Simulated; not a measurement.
System: Al2O3.

Input file:

```
crystal:
  lattice:
    - [2.7911713532, 0.0, 0.0]
    - [-1.3955856766, 2.809207779, 0.0]
    - [0.0, 0.0, 7.5746360022]
  atoms:
    - { symbol: Al, position: [0.0, 0.0, 0.277951] }
    - { symbol: Al, position: [0.0, 0.0, 0.722049] }
    - { symbol: O, position: [0.3333333333, 0.6666666667, 0.199454] }
    - { symbol: O, position: [0.6666666667, 0.3333333333, 0.800546] }
    - { symbol: O, position: [0.0, 0.0, 0.5] }
basis:
  ecutwfc: 420
kpoints:
  mp_grid: { grid: [12, 12, 4] }
hamiltonian:
  xc: lda
scf:
  occupations: { method: gaussian, width: 0.05 }
output:
  forces: true
  stress: true
  eigenvalues: true
  write_density: true
  write_potential: true
  elf: true
  volumetric_format: npy
```

Launched as:

```sh
dft run input.yaml --threads 1 --pin off --max-ram 2560MiB --backend cpu --events-out ev --progress --plain --runs-dir out
```

Below, planes, directions and counts refer to the conventional cell (a = 5.62 Å, b = 2.79 Å, c = 7.57 Å, α = 90.00°, β = 90.00°, γ = 90.00°).

Space group C2/m; a structure from a database of computed crystals, not necessarily the ambient phase; changed on purpose from its base cell (strain -0.0750 x Voigt [1, -1, 0, 0, 0, 0], atoms carried along); not relaxed (largest force 0.8 eV/Å); computed pressure about −6 GPa in this cell.

All numbers below come from DFT LDA, scalar-relativistic, plane waves, PAW.

**What can the converged valence pseudo-density and electron localisation function tell about the bonding?**

Al–O (1.68 Å): the density is about 0.9 e/Å³ at the midpoint; the ELF peaks at about 0.85 in the valence shell of O, 0.7 Å from its nucleus, and is about 0.80 at the midpoint.

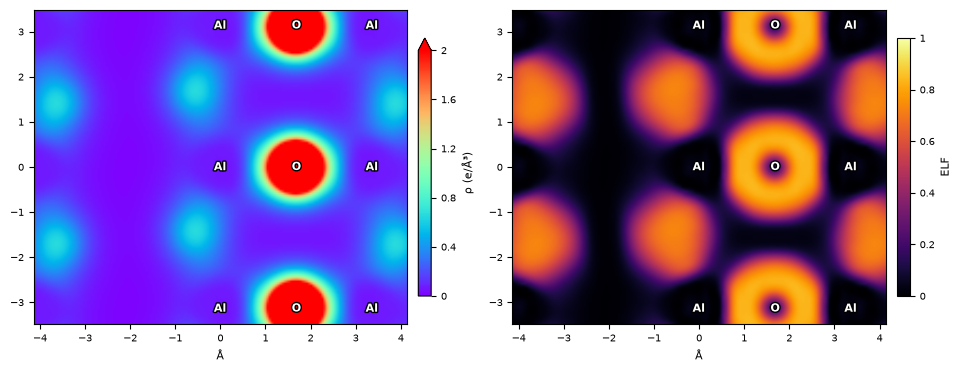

Computed valence pseudo-density and electron localisation function on the (11̄0) plane of the conventional cell, in this order. Atoms just off the plane (O, 0.8 Å away) can leave unmarked features too.

Core electrons are frozen (PAW), and the valence fields are smoothed inside the atomic spheres.

Time and hardware: the LDA single point behind this (5 atoms in its input) took 17 s of wall time on one thread of Intel Xeon at 2.5 GHz (Skylake/Cascade Lake), with a peak memory of 0.42 GiB. The host was shared with other jobs. The program was a development build.
